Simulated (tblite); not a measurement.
## Single-point calculation of SrB6

System: SrB6 (Pm-3m, 7 atoms in the cell).
Method: GFN2-xTB tight binding on a periodic cluster of cells at the zone centre (tblite 0.8.0).

The structure derives from an entry of the Crystallography Open Database. The geometry comes from this level: r2SCAN (a point of a series of volumes).

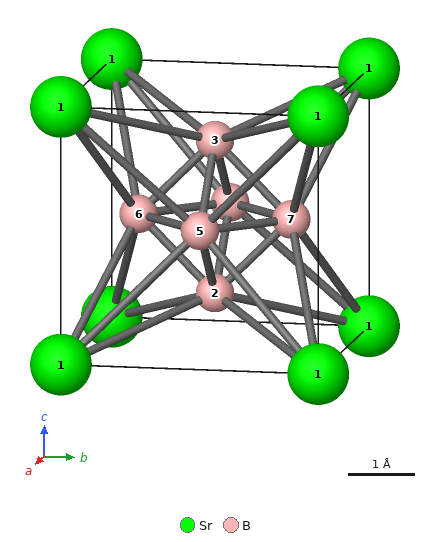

*The structure as given in the input (ball-and-stick view of the cell of the calculation, seen slightly off an axis; atoms are numbered from 1 in the order of the input).*

Input
```python
import json
from ase import Atoms
from ase.build import make_supercell
from ase.units import Bohr, GPa, Hartree
from tblite.interface import Calculator

atoms = Atoms(['Sr', 'B', 'B', 'B', 'B', 'B', 'B'],
              cell=[[4.01366, 0.0, -0.0], [0.0, 4.01366, -0.0], [-0.0, -0.0, 4.01366]],
              scaled_positions=[[0.0, 0.0, 0.0], [0.5, 0.5, 0.203378], [0.5, 0.5, 0.796622], [0.203378, 0.5, 0.5], [0.796622, 0.5, 0.5], [0.5, 0.203378, 0.5], [0.5, 0.796622, 0.5]],
              pbc=True)
cluster = make_supercell(atoms, [[2, 0, 0], [0, 2, 0], [0, 0, 2]])
calc = Calculator('GFN2-xTB', cluster.numbers, cluster.positions / Bohr, lattice=cluster.cell[:] / Bohr, periodic=cluster.pbc)
calc.set('temperature', 0.02 / Hartree)
calc.set('max-iter', 150)
res = calc.singlepoint()
levels = res.get('orbital-energies') * Hartree
nv = round(res.get('orbital-occupations').sum() / 2)
cells = len(cluster) // len(atoms)
out = {'energy_per_cell': res.get('energy') * Hartree / cells, 'homo': levels[nv - 1], 'lumo': levels[nv],
       'stress': (-res.get('virial') * Hartree / cluster.get_volume() / GPa).tolist(), 'charges': res.get('charges')[:len(atoms)].tolist(), 'electrons': 2 * nv / cells}
json.dump(out, open('results.json', 'w'))
for key, value in out.items():
    print(key, value)
```

Launch command:
```bash
python run.py
```

Log
```
------------------------------------------------------------
  cycle        total energy    energy error   density error
------------------------------------------------------------
      1     -46.58183516925  -4.7559032E+01   5.8325207E-01
      2     -8.302254921746   3.8279580E+01   1.0190531E+00
      3     -56.12279843905  -4.7820544E+01   3.0568243E-01
      4     -59.98461278094  -3.8618143E+00   8.7555781E-02
      5     -59.64196423554   3.4264855E-01   9.8825801E-02
      6     -59.74752224890  -1.0555801E-01   8.4629245E-02
      7     -59.75130675829  -3.7845094E-03   8.3108733E-02
      8     -59.92111943528  -1.6981268E-01   5.7013355E-02
      9     -59.99790263349  -7.6783198E-02   4.9848905E-02
     10     -59.98954901742   8.3536161E-03   5.1262141E-02
     11     -59.99640745033  -6.8584329E-03   5.0156839E-02
     12     -60.00642305244  -1.0015602E-02   4.8037801E-02
     13     -60.01725678123  -1.0833729E-02   4.5645294E-02
     14     -60.02562879220  -8.3720110E-03   4.3550909E-02
     15     -60.04461475013  -1.8985958E-02   3.8838616E-02
     16     -60.06977079822  -2.5156048E-02   3.1811611E-02
     17     -60.11511273494  -4.5341937E-02   1.2166631E-02
     18     -60.11852701807  -3.4142831E-03   9.0805596E-03
     19     -60.12024614971  -1.7191316E-03   7.1934690E-03
     20     -60.12150022022  -1.2540705E-03   5.0145275E-03
     21     -60.12152213892  -2.1918701E-05   4.9702515E-03
     22     -60.12180934382  -2.8720490E-04   4.3360007E-03
     23     -60.12166701883   1.4232500E-04   4.6722259E-03
     24     -60.12184312709  -1.7610827E-04   4.2874205E-03
     25     -60.12179778649   4.5340607E-05   4.4078338E-03
     26     -60.12212187709  -3.2409060E-04   3.5067603E-03
     27     -60.12224544829  -1.2357120E-04   3.1025649E-03
     28     -60.12224676451  -1.3162182E-06   3.1007424E-03
     29     -60.12247408858  -2.2732408E-04   2.0701994E-03
     30     -60.12263993746  -1.6584888E-04   6.3771122E-04
     31     -60.12264779978  -7.8623130E-06   5.0755354E-04
     32     -60.12264750872   2.9105122E-07   5.0985699E-04
     33     -60.12265562342  -8.1147005E-06   3.0688859E-04
     34     -60.12265925328  -3.6298549E-06   1.5224819E-04
     35     -60.12265968217  -4.2889258E-07   1.2187628E-04
     36     -60.12266012736  -4.4518811E-07   6.8107022E-05
     37     -60.12266028572  -1.5836397E-07   2.8671828E-05
     38     -60.12266031188  -2.6157004E-08   1.9039358E-05
------------------------------------------------------------

 total:                                  11.454 sec
energy_per_cell -204.50261481981298
homo -9.52121039855032
lumo -9.012593647434668
stress [[4.896467211972768, -7.710505495019235e-05, -7.710498675441158e-05], [-7.710505494973316e-05, 4.896467213572406, -7.710673667633524e-05], [-7.710498675444764e-05, -7.710673667665156e-05, 4.89646721323157]]
charges [-0.7417543616128437, 0.12362146677434493, 0.12361725705635251, 0.1236225463186802, 0.12361845447298458, 0.12362118352580609, 0.12361697428891771]
electrons 20.0
```

Summary

- outcome: converged
- space group (tolerance 0.01 Å): Pm-3m (221)
- electrons treated: 20
- total energy: −204.5026 eV
- band gap: 0.51 eV
- pressure: 4.90 GPa
- hardware: 1 thread of Arm Neoverse N1, 98 GiB of memory available, shared host
- wall time: 12 s
- peak memory: 0.1 GiB
